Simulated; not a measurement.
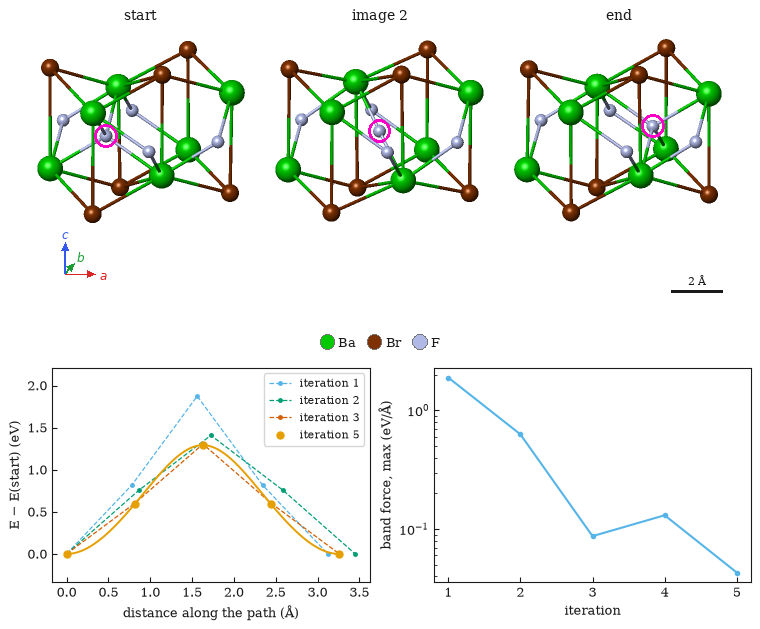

NEB run on a defect cell of composition Ba$_{8}$Br$_{8}$F$_{7}$ with an F vacancy (23 atoms in the cell). Images are numbered from 0 (start) to 4 (end). The plot follows the band through its iterations. A ball-and-stick model of the atoms within 4.6 Å of the middle of the path, seen slightly off an axis. The moving atom is ringed, with any periodic copies. Bonds to atoms that aren't drawn are left out.

Theory: DFT, PAW plane waves, PBE. Settings: plane-wave cutoff 420 eV; k-point mesh 2 × 2 × 2; Fermi-Dirac smearing 0.1 eV; 3 movable images; climbing image; force threshold 0.1 eV/Å; iteration limit 40.

### Judge this run.

The run is converged, with reservations. The band converged in 5 iterations. The largest component of the band force went from 1.9 to 0.043 eV/Å. The climbing image converged on the top of the path. Its curvatures weren't checked. The force threshold of 0.1 eV/Å is loose, so the barrier is approximate. The first iteration put the highest image at 1.87 eV. The two ends have the same energy, and the highest point, image 2, lies 1.29 eV above the start.

Limits of the set-up: the cell has an odd number of electrons but was run without spin polarisation; the k-point mesh may be coarse for a cell with partly filled bands; the periodic images lie only 7.4 Å apart, so the values are limited by the cell's size.

The run took 5.2 min on 4 threads of Arm Neoverse V2, on a shared host, peak memory 3 GiB.
